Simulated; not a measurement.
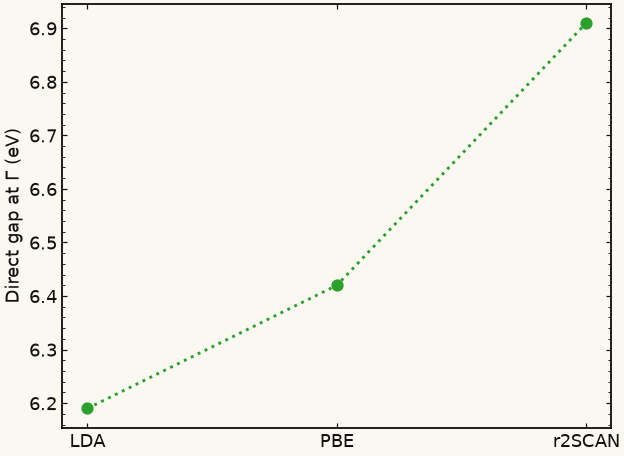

Direct gap at Γ, by several methods on one cell of BN, space group P1 (No. 1), 2 atoms in the cell, volume scaled by a factor 0.96; a = 2.47 Å, b = 2.47 Å, c = 3.23 Å, α = 101.11°, β = 101.11°, γ = 119.81°. All runs are without spin-orbit coupling and carry no moments. The cell is at 17 GPa in PBE. The smallest gap is indirect or lies off these points.

| method | program | Γ (eV) |
| --- | --- | --- |
| LDA | unnamed code | 6.19 |
| PBE | unnamed code | 6.42 |
| r2SCAN | unnamed code | 6.91 |

### Estimate the PBE0 values. It was run as: PBE0, built-in PAW, 6×6×4 k mesh, 420 eV cutoff, Fermi-Dirac smearing of 0.05 eV.

Exact exchange opens the gap over the semilocal values shown, the highest of which is 6.91 eV (r2SCAN) at Γ. PBE0 gives 8.57 eV at Γ, which is +2.15 eV from PBE at Γ.

### How do the methods rank at Γ?

From low to high: LDA 6.19, PBE 6.42, r2SCAN 6.91, PBE0 8.57 eV.

Settings. LDA: built-in PAW, 13×13×9 k mesh, 420 eV cutoff, Fermi-Dirac smearing of 0.05 eV. PBE: built-in PAW, 13×13×9 k mesh, 420 eV cutoff, Fermi-Dirac smearing of 0.05 eV. r2SCAN: built-in PAW, 13×13×9 k mesh, 500 eV cutoff, Fermi-Dirac smearing of 0.05 eV.

These are four of the 5 methods that were run on this cell. The usual form of BN is layered hexagonal. LDA, r2SCAN and PBE0: the PAW data sets were made with another functional. LDA, GGA and most meta-GGA functionals understate gaps. PBE0: the k mesh is coarse, so the values aren't converged, least of all with exact exchange. Over all k points computed the smallest gap is 2.62 eV in LDA, 2.82 eV in PBE, 3.27 eV in r2SCAN and 4.89 eV in PBE0, and such a mesh can miss a smaller one.

Wall times with 2 atoms in the input: PBE single point, 4.2 s on 2 threads; LDA single point, 12 s on one thread; r2SCAN single point, 16 s on one thread; PBE0 single point, 18 s on 2 threads. They ran on Intel Xeon at 2.3 GHz or Intel Xeon at 2.7 GHz. Launch command of the longest: `dft run input.yaml --threads 2 --pin off --max-ram 5632MiB --backend cpu --events-out ev --progress --plain --runs-dir out`. Each time covers all that its run computed. The hosts were shared, and the program was a development build.
